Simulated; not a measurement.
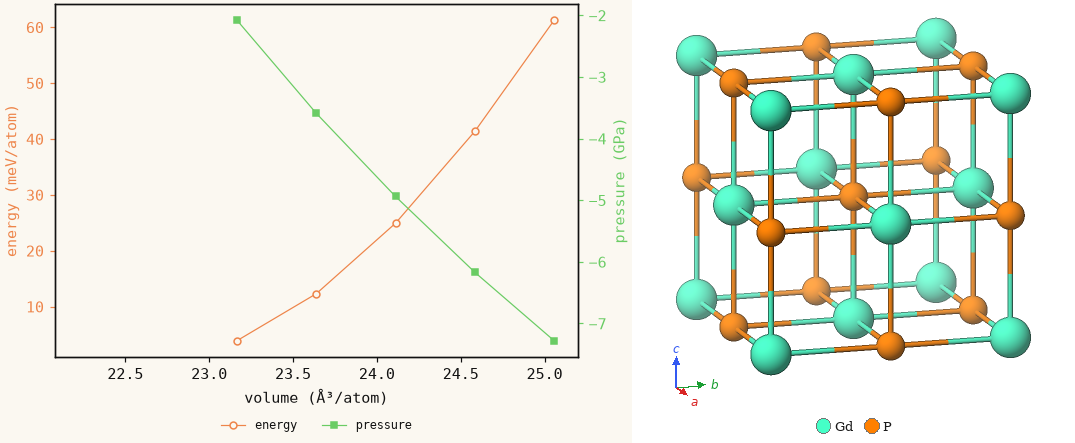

Plotted: energy and pressure against volume for GdP, space group Fm-3m (No. 225). The conventional cell is drawn beside the plot.

Structure:
```
Gd P
1.0
     0.00000    2.86994    2.86994
     2.86994    0.00000    2.86994
     2.86994    2.86994    0.00000
Gd P
1 1
Direct
  0.00000 0.00000 0.00000
  0.50000 0.50000 0.50000
```

Method: all-electron LAPW DFT, collinear spins; energies at scaled volumes of the given cell, shape and fractions fixed, counted from the fit's minimum, third-order Birch-Murnaghan fit. Level: PBEsol, collinear spin.

- k mesh: 8×8×8
- occupations: Fermi–Dirac
- smearing width: 0.05 eV
- potentials: all electron LAPW, scalar relativistic
- program settings: basis error eV/atom 0.0005

The points at volume 22.22 Å³/atom and 22.69 Å³/atom are left out of the plot. What values does the calculation give there?

```tsv
volume (Å³/atom)	energy (meV/atom)	pressure (GPa)
22.22	1.57	1.42
22.69	0.15	-0.42
```

Cost: the PBEsol equation of state behind this (2 atoms in its input) took 78 s (wall time) on 2 threads of Arm Neoverse V2. The host was shared with other jobs. The program was a development build.
